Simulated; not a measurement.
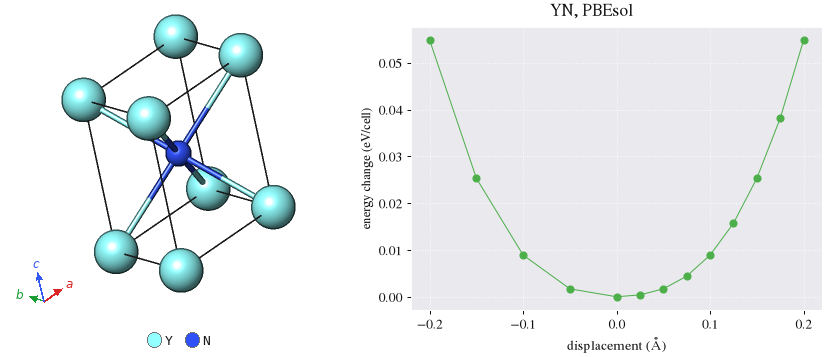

The figure shows the energy change against displacement for YN, space group Fm-3m (No. 225). The cell is drawn beside the plot.

The given structure:
```xyz
2
Lattice="0.0000 2.4385 2.4385 2.4385 0.0000 2.4385 2.4385 2.4385 0.0000" Properties=species:S:1:pos:R:3 pbc="T T T"
Y     0.0000    0.0000    0.0000
N     2.4385    2.4385    2.4385
```

Calculation: all atoms of one element of a crystal moved along a line, all else fixed, by plane-wave density functional theory with PAW datasets, free energies less that of the undisturbed cell, pressure positive in compression; scalar-relativistic. Level: PBEsol, no spin polarisation.

wave cutoff 420 eV; k mesh 12×12×12; occupations Gaussian; smearing width 0.03 eV; k shift (0, 0, 0) (mesh steps); start as given; moved element N; direction (0, 1, 0) (Cartesian unit vector).

The points at displacement −0.15, −0.05, 0.1 and 0.2 follow from computed ones by symmetry.

From this curve and the settings, what does the calculation give for the force along the direction (sum over moved atoms), pressure and gap on the k mesh at the same points?

The force along the direction (sum over moved atoms) falls from 0.75 eV/Å at displacement −0.200 Å to −0.75 eV/Å at 0.200 Å, and changes sign near 0.000 Å. The pressure goes from −0.356 GPa at displacement −0.200 Å to −0.356 GPa at 0.200 Å, not monotonically, with a low of −2.130 GPa at 0.000 Å. The gap on the k mesh stays open and runs from 0.312 eV at displacement −0.200 Å to 0.312 eV at 0.200 Å, with its least value, 0.099 eV, at 0.000 Å.

| displacement (Å) | force along the direction (sum over moved atoms) (eV/Å) | pressure (GPa) | gap on the k mesh (eV) |
| --- | --- | --- | --- |
| −0.200 | 0.75 | −0.356 | 0.312 |
| −0.150 | 0.44 | −1.226 | 0.256 |
| −0.100 | 0.22 | −1.777 | 0.172 |
| −0.050 | 0.08 | −2.058 | 0.118 |
| 0.000 | 0.00 | −2.130 | 0.099 |
| 0.025 | −0.03 | −2.115 | 0.104 |
| 0.050 | −0.08 | −2.058 | 0.118 |
| 0.075 | −0.14 | −1.948 | 0.141 |
| 0.100 | −0.22 | −1.777 | 0.172 |
| 0.125 | −0.32 | −1.539 | 0.210 |
| 0.150 | −0.44 | −1.226 | 0.256 |
| 0.175 | −0.59 | −0.834 | 0.292 |
| 0.200 | −0.75 | −0.356 | 0.312 |

Limits of the calculation: reference crystal is not relaxed.

Cost: 9 of the runs behind this (PBEsol single point; inputs of 2 atoms) took 1.6 to 7.2 s of wall time each (median 5.2 s), on one thread of Arm Neoverse V1. Launch command: `dft run input.yaml --threads 1 --pin off --max-ram 2560MiB --backend cpu --events-out ev --progress --plain --runs-dir out`. The hosts were shared, and the program was a development build.
